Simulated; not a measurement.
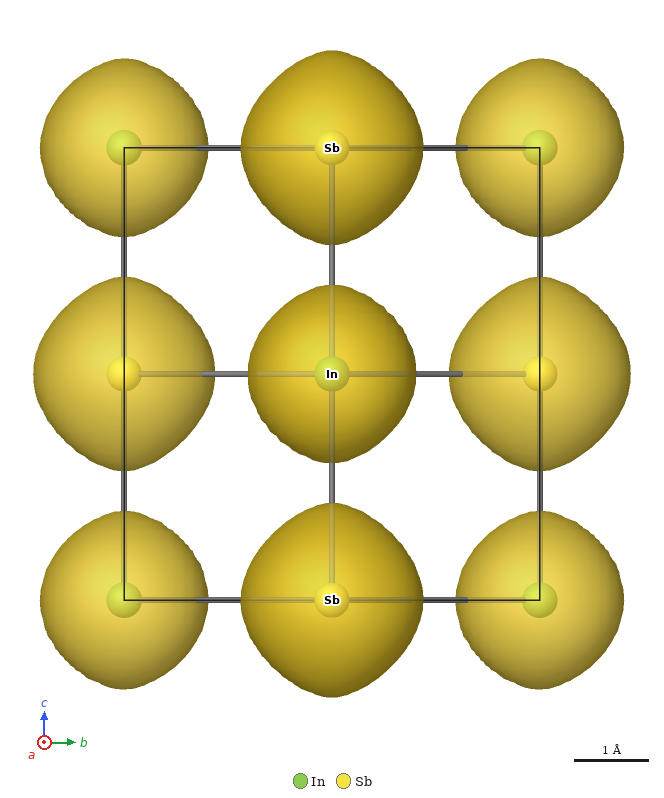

Figure 1: InSb. Isosurface of the valence charge density (pseudo) at 0.3 e/Å³ (yellow), seen along the a axis. Sticks mark near contacts.

Space group Immm (the run itself found Pmmn); started from the InSb prototype.

Theory: DFT PBE, scalar-relativistic, plane waves, PAW.

```
In Sb
1.0
     0.00000    0.00000   -3.29003
    -5.61975    0.00000    0.00000
     0.00000    6.11734    0.00000
In Sb
2 2
Direct
  0.50030 0.00000 0.00000
  0.99970 0.50000 0.50000
  0.00000 0.50000 0.00000
  0.50000 0.00000 0.50000
```

**How is the density connected at this value?**

At this value the density breaks into separate islands; it holds about 80 % of the electrons treated as valence (semicore included). It bridges none of the near contacts. It is pinched off along the sampled In–Sb (3.06 Å) and In–Sb (3.26 Å) contacts. On the grid the lowest density along these lines, outside the cores, is 0.24 e/Å³ (In–Sb, 3.06 Å) and 0.17 e/Å³ (In–Sb, 3.26 Å).

Cost: the PBE single point behind this (4 atoms in its input) needed 48 s on 2 threads of Arm Neoverse V2, with a peak memory of 0.83 GiB. The host was shared, so the time is rough. The program was a development build.
